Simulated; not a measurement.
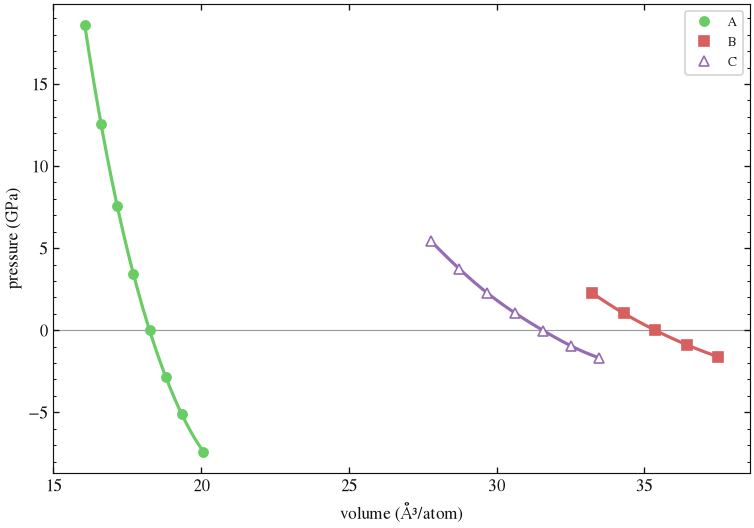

Plotted: pressure against volume, with one curve for each compound, for BaGe, NiBi and SrPb (all in space group Cmcm (No. 63)). The labels are replaced by letters.

Computed with an electronic-structure code: third-order Birch-Murnaghan fit to density functional energies at scaled volumes of the given relaxed cell, shape and atoms relaxed at each volume (as far as symmetry leaves them free); energies count from the fitted minimum; plane waves with PAW datasets, Γ-centred k mesh. Level: PBEsol, no spin polarisation.

wave cutoff 420 eV; occupations Gaussian; smearing width 0.1 eV.

Which letter stands for which compound?

A: NiBi; B: SrPb; C: BaGe.

Note: no spin polarisation, a magnetic state may lie lower (NiBi).

Run times: 20 of the runs behind this (inputs of 4 atoms) took 60 s to 7 min of wall time each (median 3.7 min), on one thread of various AMD EPYC, Arm Neoverse and Intel Xeon processors. The hosts were shared, and the program was a development build.
